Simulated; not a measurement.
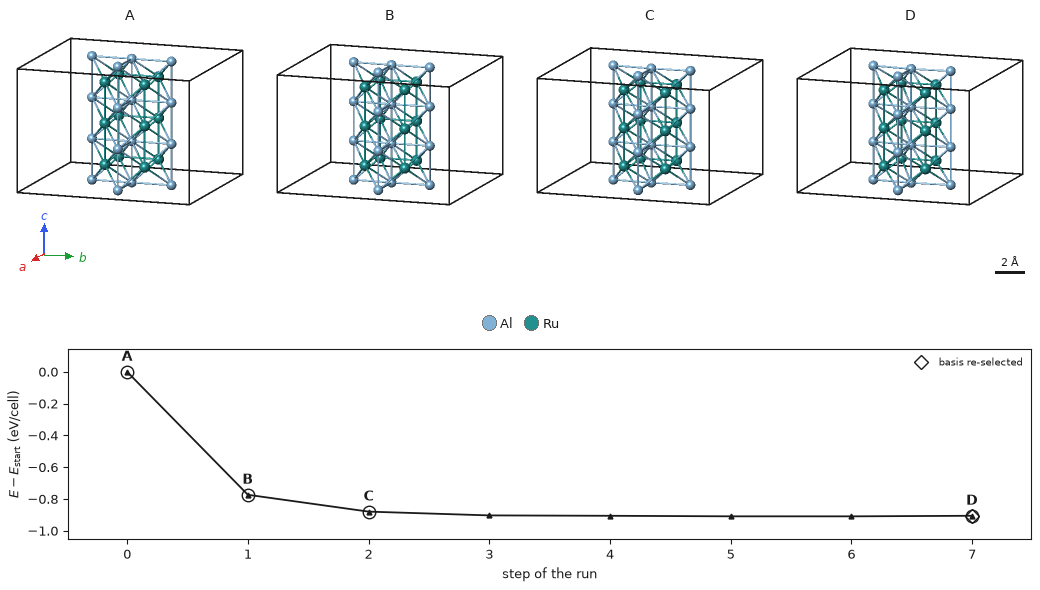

Frames of a relaxation of a wire of composition AlRu, marked on the history of the run. Style: ball-and-stick. Shown: the 3 repeat of the cell, with the vacuum cut short, slightly off an axis.

Case: wire along [0 0 1], 8 atoms a period.

Theory: DFT PBE, scalar-relativistic, plane waves, PAW. (plane-wave cutoff 420 eV; k-point mesh 1 × 1 × 18; occupations gaussian; smearing width 0.05 eV; no spin polarisation; cell relaxed at fixed a, b, alpha, beta, gamma; force threshold 0.02 eV/Å; at most 45 steps)

Question: Describe the path.

Answer: After 6 accepted moves (7 points after the start) the energy has fallen by 0.905 eV per cell of the calculation. Largest force component: 1.1 eV/Å at the start, 0.008 eV/Å at the end. The SCF was repeated once at an unchanged geometry on a basis and grid sized afresh for the cell, which shifted the energy by 3.6 meV per cell of the calculation at most. The largest moves relative to the centre of the atoms, 0.19 Å, are those of Ru atoms. By element the largest moves are Ru 0.19 Å, Al 0.14 Å. Along the periodic axis the drawn cell goes c 9.012 → 8.297 Å (−7.9 %). Among the contacts that change: Ru–Ru 3.004 → 2.616 Å, Al–Al 3.004 → 2.766 Å, Ru–Ru 3.004 → 2.766 Å, Al–Al 3.004 → 2.835 Å. Energy changes below include the shifts from bases selected anew. From step 0 to 1: Ru atoms move most (0.14 Å), energy −0.773 eV per cell of the calculation. From step 1 to 2: Ru atoms move most (0.07 Å), energy −0.106 eV per cell of the calculation. From step 2 to 7: Al and Ru atoms move most (0.06 Å), energy −26.1 meV per cell of the calculation.

Limits of the set-up: the k-point mesh may be coarse for a cell with partly filled bands.

Run time: the PBE cell relaxation behind this (8 atoms in its input) took 1.9 min of wall time on 4 threads of Intel Xeon Platinum 8175M (Skylake/Cascade Lake), with a peak memory of 1.2 GiB. Launch command: `dft run input.yaml --threads 4 --pin off --max-ram 11264MiB --backend cpu --events-out ev --progress --plain --runs-dir out`. The host was shared, and the program was a development build.
